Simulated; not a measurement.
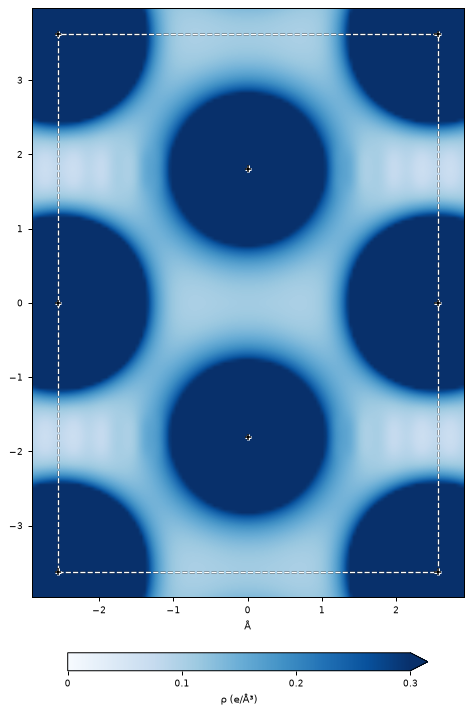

The valence charge density (pseudo) on a plane through atoms (crosses mark nuclei in the plane).

The calculation used DFT, LDA, PAW with the program's default frozen-core files, scalar-relativistic.

Candidates:
A. MnV, a = 2.90 Å, b = 2.90 Å, c = 5.80 Å, α = 90.00°, β = 90.00°, γ = 90.00°. Space group Pm-3m; the program warned that a starting moment wasn't kept; with non-collinear spins.
B. GdZn, a = 5.12 Å, b = 5.12 Å, c = 5.12 Å, α = 90.00°, β = 60.00°, γ = 60.00°. Space group Pm-3m; computed pressure about −6 GPa in this cell; computed without spin polarisation.

Q: Which system is this?

A: Candidate B: GdZn on the (011) plane of the calculation cell, which holds Gd and Zn. Gd–Zn (3.13 Å): ρ is about 0.14 e/Å³ halfway.

Cost: of two timed runs behind this, the shorter took 6.8 s of wall time and the longer 85 s, on 2 threads of Intel Xeon 6975P-C (Granite Rapids) or Intel Xeon Platinum 8488C (Sapphire Rapids). Shared hosts; development build.
